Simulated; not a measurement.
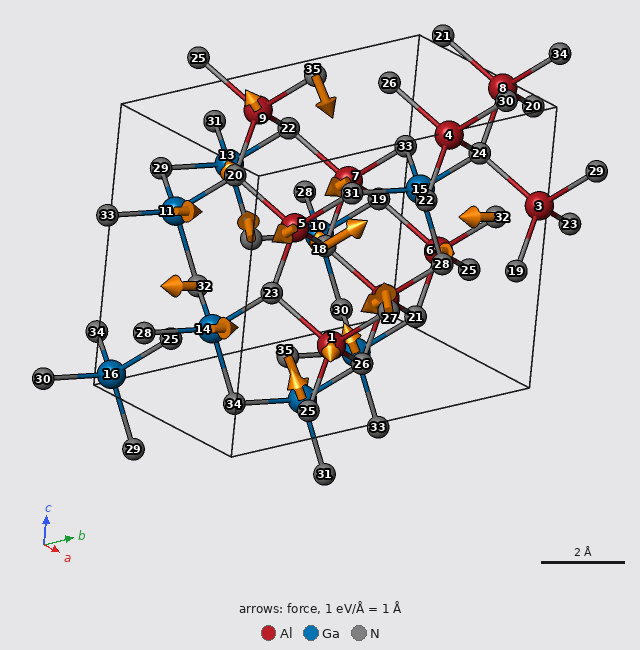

Starting geometry of a defect cell of composition Al9Ga8N18 with the computed forces as orange arrows. The picture is a ball-and-stick view of the cell of the calculation (origin shifted), seen slightly off an axis.

Case: Ga vacancy (site c), charge +0, atoms relaxed at the host's cell.

Level of theory: DFT PBE, scalar-relativistic, plane waves, PAW. Set-up: plane-wave cutoff 420 eV; k-point mesh 2 × 2 × 2; occupations gaussian; smearing width 0.01 eV; mesh shifted by (0.5, 0.5, 0.5); collinear spin; atoms relaxed in a fixed cell; force threshold 0.025 eV/Å; at most 45 steps.

Q: Is this structure relaxed? If not, where do the atoms go?

A: It isn't relaxed: the largest force vector, on an N atom, is 1.43 eV/Å. The final displacements follow the starting forces only in part (cosine between the two patterns 0.74). The largest move is that of an N atom, 0.20 Å along [1 1 1]. By element the largest moves are N 0.20 Å, Ga 0.03 Å, Al 0.02 Å. The cell stays as it was. Among the contacts that change: Ga–N 1.951 → 1.911 Å, Al–N 1.920 → 1.889 Å, Al–N 1.909 → 1.877 Å, Ga–N 1.983 → 1.967 Å. Bond angles that change, for instance: N–Al–N 107.5° → 101.3°, N–Ga–N 108.8° → 103.6°, Al–N–Al 111.4° → 116.2°. The energy falls by 0.460 eV per cell of the calculation in 4 geometry steps. Largest force component: 1.4 eV/Å at the start, 0.0066 eV/Å at the end. The run took about 5 core-minutes on a shared host.

Limits of the set-up: the periodic images lie only 7.5 Å apart, so the values are limited by the cell's size.
